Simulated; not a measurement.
TiAl: several calculations on one system

**1. Vibrations**

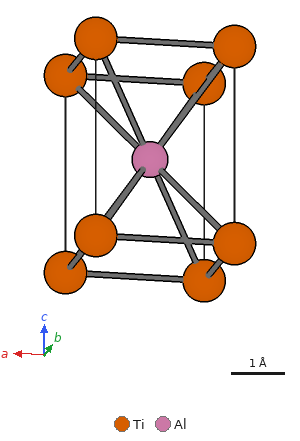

Phonons of a crystal of TiAl relaxed at 18 GPa, space group P4/mmm (No. 123), at the zone centre. Style: ball-and-stick. Shown: the cell of the calculation, from a free direction.

Level of theory: DFT PBEsol, scalar-relativistic, plane waves, PAW. (plane-wave cutoff 420 eV; k-point mesh 16 × 16 × 10; occupations fermi dirac; smearing width 0.15 eV; target pressure 18 GPa; no spin polarisation)

The frequencies depend somewhat on the k-mesh and the smearing.

List the optical modes.

The calculation's cell holds 2 atoms, so there are 3 optical modes, in 2 levels. The optical modes span E_u + A₂u. No level is unstable.

| level | symmetry | frequency (cm⁻¹) | activity |
| --- | --- | --- | --- |
| 1 | E_u | 316 | infrared-active |
| 2 | A₂u | 386 | infrared-active |

In this calculation the crystal has no gap, so free carriers would screen its infrared response.

The displacement patterns (one member of each degenerate set):

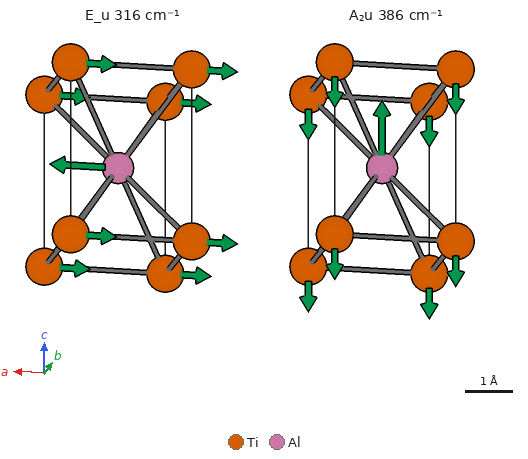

**2. Vibrations**

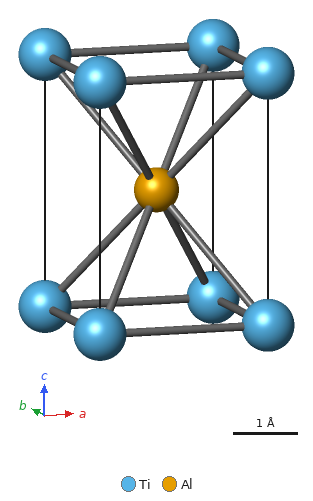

Normal modes of crystalline TiAl at 0.98 times its rest volume, space group P4/mmm (No. 123), at the zone centre. Style: ball-and-stick. Shown: the cell of the calculation, slightly off an axis.

Theory: DFT PBEsol, scalar-relativistic, plane waves, PAW.

The input:
```yaml
crystal:
  lattice:
    - [2.7779476271, 0.0, 0.0]
    - [0.0, 2.7779476271, 0.0]
    - [0.0, 0.0, 4.0151398081]
  atoms:
    - { symbol: Ti, position: [0.0, 0.0, 0.0] }
    - { symbol: Al, position: [0.5, 0.5, 0.5] }
basis:
  ecutwfc: 420
kpoints:
  mp_grid: { grid: [14, 14, 10] }
hamiltonian:
  xc: pbesol
scf:
  occupations: { method: fermi_dirac, width: 0.15 }
output:
  eigenvalues: true
phonons:
  method: dfpt
  eigenvectors: true
```

Launched with:
```bash
dft run input.yaml --threads 1 --pin off --max-ram 3072MiB --backend cpu --events-out ev --progress --plain --runs-dir out
```

The frequencies depend somewhat on the k-mesh and the smearing.

Give the spectrum at this point.

The calculation's cell holds 2 atoms, so there are 3 optical modes, in 2 levels. The optical modes span E_u + A₂u. No level is unstable.

| level | symmetry | frequency (cm⁻¹) | activity |
| --- | --- | --- | --- |
| 1 | E_u | 276 | infrared-active |
| 2 | A₂u | 324 | infrared-active |

In this calculation the crystal has no gap, so free carriers would screen its infrared response.

The displacement patterns (one member of each degenerate set):

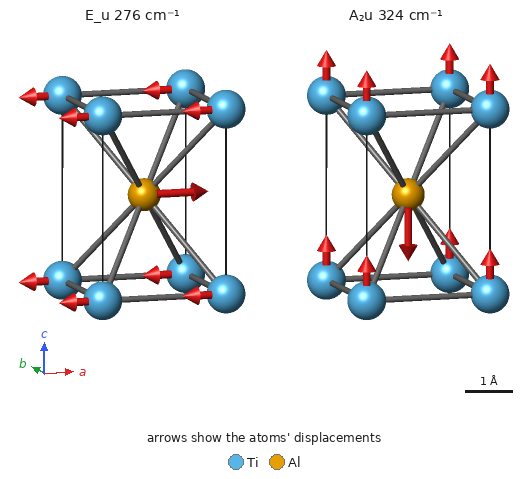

**3. One mode**

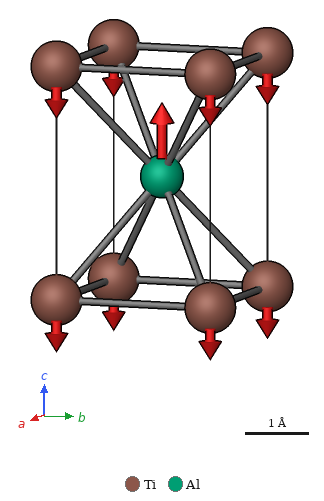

One vibrational mode of crystalline TiAl relaxed at 35 GPa at the zone centre. Displacements are drawn as red arrows; their common scale and sign are arbitrary. A ball-and-stick model of the cell of the calculation, seen slightly off an axis.

These are results of an electronic-structure code, DFT PBEsol, scalar-relativistic, plane waves, PAW, not measurements.

Input file:
```yaml
crystal:
  lattice:
    - [2.6207622549, 0.0, 0.0]
    - [0.0, 2.6207622549, 0.0]
    - [0.0, 0.0, 3.7671840833]
  atoms:
    - { symbol: Ti, position: [0.0, 0.0, 0.0] }
    - { symbol: Al, position: [0.5, 0.5, 0.5] }
basis:
  ecutwfc: 420
kpoints:
  mp_grid: { grid: [16, 16, 10] }
hamiltonian:
  xc: pbesol
scf:
  occupations: { method: fermi_dirac, width: 0.15 }
output:
  eigenvalues: true
phonons:
  method: dfpt
  eigenvectors: true
```

Command:
```bash
dft run input.yaml --threads 1 --pin off --max-ram 3072MiB --backend cpu --events-out ev --progress --plain --runs-dir out
```

The frequencies depend somewhat on the k-mesh and the smearing.

Describe the mode and give its frequency.

Answer. This is the A₂u mode at 54.2 meV, the highest optical level, infrared-active by symmetry. The Al sublattice moves against the Ti sublattice, along c; the kinetic energy is shared as Al 64 %, Ti 36 %. In this calculation the crystal has no gap, so free carriers would screen its infrared response.

**4. Softest mode**

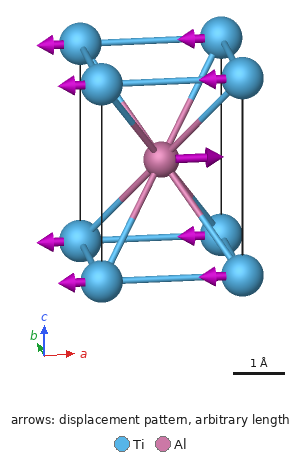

The lowest optical mode of crystalline TiAl, space group P4/mmm (No. 123), at the zone centre. The purple arrows are the displacements of the atoms (eigenvector over the root of the mass), of arbitrary overall length and sign. Style: ball-and-stick. Shown: the cell of the calculation, from a free direction.

The calculation used DFT PBEsol, scalar-relativistic, plane waves, PAW. Set-up: plane-wave cutoff 420 eV; k-point mesh 14 × 14 × 10; occupations fermi dirac; smearing width 0.15 eV; no spin polarisation.

The frequencies depend somewhat on the k-mesh and the smearing.

Q: Is this crystal at a minimum with respect to the drawn distortion?

A: Yes: this softest mode has a real frequency, and so have all others here. That speaks for this wave vector alone: the rest of the zone isn't judged here. This is the E_u mode (doubly degenerate; one member of the set is drawn) at 33.3 meV, the lowest optical level, infrared-active by symmetry. The Al sublattice moves against the Ti sublattice, along a; the kinetic energy is shared as Al 64 %, Ti 36 %. In this calculation the crystal has no gap, so free carriers would screen its infrared response.

**5. Softest mode**

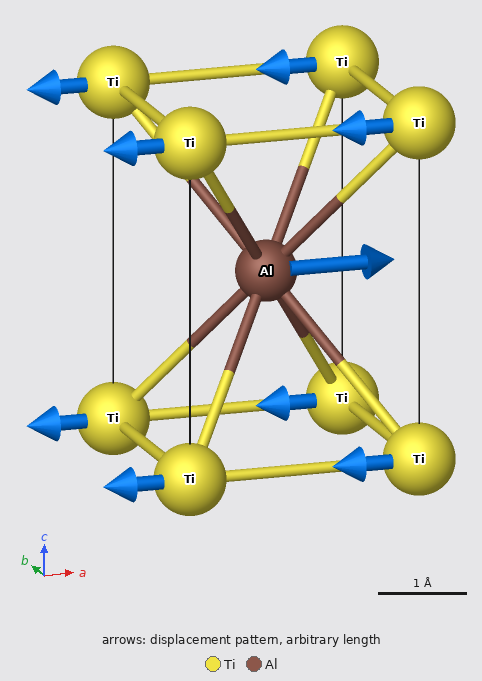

The lowest optical mode of solid TiAl relaxed at 7 GPa, space group P4/mmm (No. 123), at the zone centre. Displacements are drawn as blue arrows; their common scale and sign are arbitrary. The picture is a ball-and-stick view of the cell of the calculation, seen slightly off an axis.

Computed with an electronic-structure code, DFT PBEsol, scalar-relativistic, plane waves, PAW. Set-up: plane-wave cutoff 420 eV; k-point mesh 16 × 16 × 10; occupations fermi dirac; smearing width 0.15 eV; target pressure 7 GPa; no spin polarisation.

The frequencies depend somewhat on the k-mesh and the smearing.

> Is the structure stable against all modes at this point?

Yes: this softest mode has a real frequency, and so have all others here. That speaks for this wave vector alone: the rest of the zone isn't judged here. This is the E_u mode (doubly degenerate; one member of the set is drawn) at 290 cm⁻¹, the lowest optical level, infrared-active by symmetry. The Al sublattice moves against the Ti sublattice, along a; the kinetic energy is shared as Al 64 %, Ti 36 %. In this calculation the crystal has no gap, so free carriers would screen its infrared response.

Run times: 5 timed runs behind this (PBEsol phonon) took 47 to 67 s of wall time each (median 51 s), on one thread of AMD EPYC 7R43 (Zen 3). The hosts were shared, so the times are rough. The program was a development build.
